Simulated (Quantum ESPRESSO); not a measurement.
# A series of single points on TiPt

System: TiPt (Pm-3m, 2 atoms in the cell).
Method: Kohn-Sham DFT of a periodic cell, PBE, SSSP 1.3 efficiency PBE, no spin polarisation (Quantum ESPRESSO 7.5).

The 7 runs differ only in the geometry, by an even scaling of the cell at fixed fractional positions. The structure derives from an entry of the Crystallography Open Database.

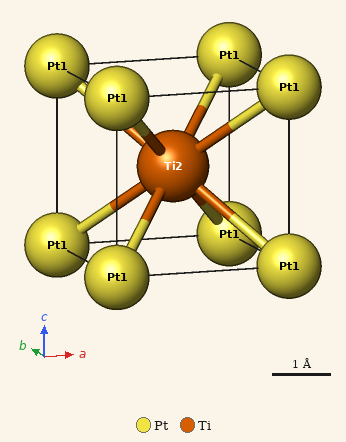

Figure 1. The structure of run 4 (ball-and-stick view of the cell of the calculation, seen slightly off an axis; atoms are numbered from 1 in the order of the input).

**Input of run 4**
```
&CONTROL
  calculation = 'scf'
  prefix = 'pwscf'
  outdir = './tmp'
  pseudo_dir = './pseudo'
  tprnfor = .true.
  tstress = .true.
  disk_io = 'nowf'
/
&SYSTEM
  ibrav = 0
  nat = 2
  ntyp = 2
  ecutwfc = 55
  ecutrho = 440
  nbnd = 21
  occupations = 'smearing'
  smearing = 'fd'
  degauss = 0.00367493
/
&ELECTRONS
  conv_thr = 4d-10
  electron_maxstep = 120
  mixing_beta = 0.5
/
ATOMIC_SPECIES
Pt   195.0840 pt_pbe_v1.4.uspp.F.UPF
Ti    47.8670 ti_pbe_v1.4.uspp.F.UPF
CELL_PARAMETERS angstrom
   3.1920000000    0.0000000000    0.0000000000
   0.0000000000    3.1920000000    0.0000000000
   0.0000000000    0.0000000000    3.1920000000
ATOMIC_POSITIONS crystal
Pt     0.0000000000    0.0000000000    0.0000000000
Ti     0.5000000000    0.5000000000    0.5000000000
K_POINTS automatic
8 8 8 0 0 0
```

Command:
```bash
OMP_NUM_THREADS=1 pw.x -in pw.in > pw.out
```

Run 5 differs from it as follows:
```diff
-   3.1920000000    0.0000000000    0.0000000000
-   0.0000000000    3.1920000000    0.0000000000
-   0.0000000000    0.0000000000    3.1920000000
+   3.2131396889    0.0000000000    0.0000000000
+   0.0000000000    3.2131396889    0.0000000000
+   0.0000000000    0.0000000000    3.2131396889
```

**Results, with one run withheld**

```tsv
run	volume per atom (Å³)	free energy per atom, from the lowest run given (meV)	pressure (GPa)
1	15.286	23.05	10.08
2	15.611	7.12	5.50
3	15.936	0.00	1.40
4	16.261	0.75	−2.26
5	16.587	?	?
6	16.912	22.55	−8.45
7	17.237	42.20	−11.04
```

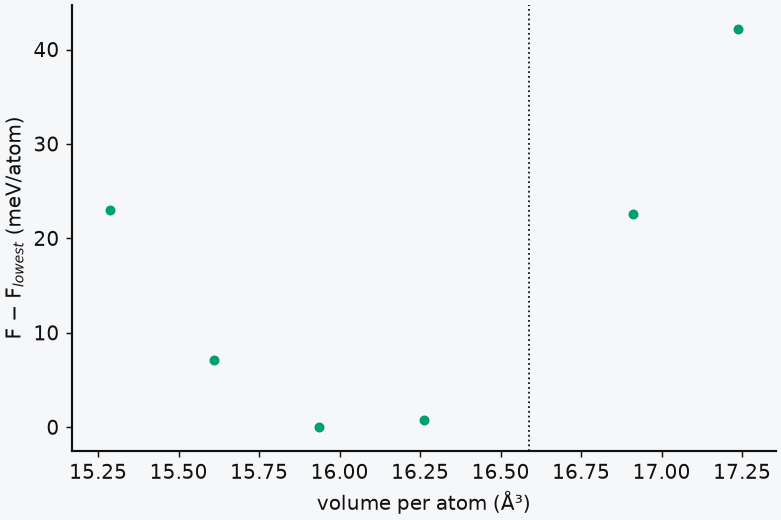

Figure 2. Free energy per atom of the runs given; the dotted line marks run 5.

What should run 5 give?

A cubic polynomial in V^(−2/3) (the Birch–Murnaghan form), fitted to the 6 runs given, misses them by at most 0.01 meV per atom. With x = V^(−2/3) − 0.15630 Å⁻², it reads F = −0.10744 − 1276.6 x + 8.3246e+05 x² + 1.5633e+06 x³ (meV per atom). At run 5 it gives 8.52 meV per atom, and the run itself gives 8.51. The slope of the fit gives a pressure −dF/dV of −5.43 GPa there, and the run prints −5.53 GPa. The two needn't agree exactly: the fit is approximate, and the printed stress is taken on a finite basis. The fit has its minimum at 16.065 Å³ per atom, where V d²F/dV² gives 183 GPa: the bulk modulus at this level, since symmetry fixes the shape and the positions.

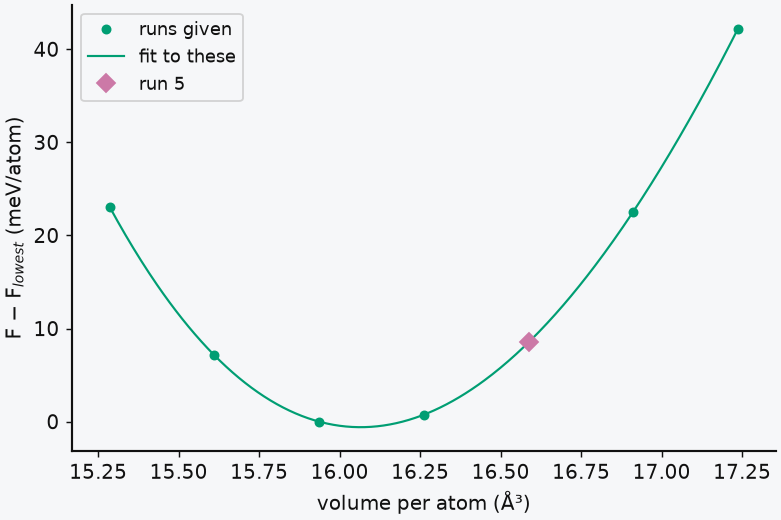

Figure 3. The fit and the withheld run.

**Some lines of the output (run 5)**
```
[...]
     total energy              =    -330.06108453 Ry
     total energy              =    -330.06080702 Ry
     total energy              =    -330.06103224 Ry
     total energy              =    -330.06102696 Ry
     total energy              =    -330.06102574 Ry
     total energy              =    -330.06102610 Ry
     total energy              =    -330.06102478 Ry
     total energy              =    -330.06102551 Ry
     total energy              =    -330.06102554 Ry
     the Fermi energy is    17.5433 ev
!    total energy              =    -330.06102554 Ry
     The total energy is F=E-TS. E is the sum of the following terms:
     Computing stress (Cartesian axis) and pressure
          total   stress  (Ry/bohr**3)                   (kbar)     P=      -55.27
```

Notes on the run: negative rho. Spin–orbit coupling is left out, which matters for Pt.

Run times: 7 timed runs behind this (PBE single point; inputs of 2 atoms) took 28 to 37 s of wall time each (median 33 s), on one thread of Arm Neoverse V1. The hosts were shared with other jobs.
